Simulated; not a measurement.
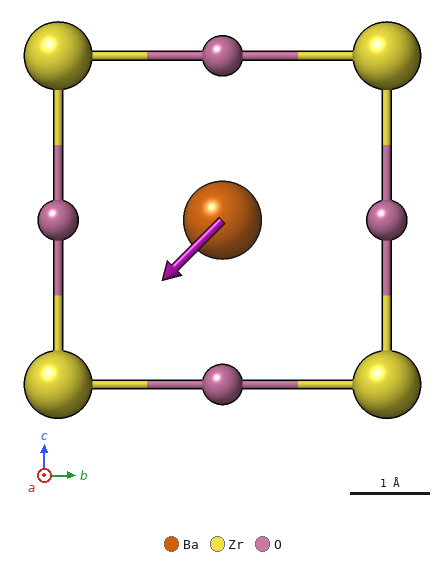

A scan of a crystal of BaZrO3 (Pm-3m): the whole Ba sublattice is shifted rigidly, towards the nearest copy of atom 3 (O) at 2.957 Å, all else fixed. The picture shows the reference cell. The purple arrows give the direction of positive displacement. Style: ball-and-stick. Shown: the cell of the calculation, along the a axis.

These are results of an electronic-structure code, DFT PBE, scalar-relativistic, plane waves, PAW, not measurements. (plane-wave cutoff 420 eV; k-point mesh 6 × 6 × 6; occupations gaussian; smearing width 0.05 eV; no spin polarisation). Energies (free energies at the smearing named) are counted from the cell as listed in its source, which wasn't relaxed.

```
CELL_PARAMETERS angstrom
4.18150 0.00000 0.00000
0.00000 4.18150 0.00000
0.00000 0.00000 4.18150
ATOMIC_POSITIONS crystal
Ba 0.50000 0.50000 0.50000
Zr 0.00000 0.00000 0.00000
O 0.50000 0.00000 0.00000
O 0.00000 0.50000 0.00000
O 0.00000 0.00000 0.50000
```

Question: Give the energy at each point (the displacement: −0.3000, −0.2250, −0.1500, −0.0750, 0.0000, 0.0375, 0.0750, 0.1125, 0.1500, 0.1875, 0.2250, 0.2625, 0.3000 Å).

Answer:
```tsv
displacement (Å)	energy change (meV/cell)
−0.3000	179.9
−0.2250	97.2
−0.1500	41.9
−0.0750	10.3
0.0000	0.0
0.0375	2.6
0.0750	10.3
0.1125	23.3
0.1500	41.9
0.1875	66.4
0.2250	97.2
0.2625	134.8
0.3000	179.9
```

Points that are alike by symmetry were computed once.

Of the computed points the lowest is at the displacement 0.00 Å, 0.0 meV/cell. The end points stand at 179.9 meV/cell (−0.30 Å) and 179.9 meV/cell (0.30 Å). The curvature at zero is about 3.7 eV/Å² per cell. The well is symmetric. The distortion takes the space group from Pm-3m to Amm2.

Timing: 8 of the runs behind this (PBE single point; inputs of 5 atoms) took 3.4 to 13 s of wall time each (median 9.3 s), on one thread of Arm Neoverse V1. Launch command: `dft run input.yaml --threads 1 --pin off --max-ram 2560MiB --backend cpu --events-out ev --progress --plain --runs-dir out`. The hosts were shared, and the program was a development build.
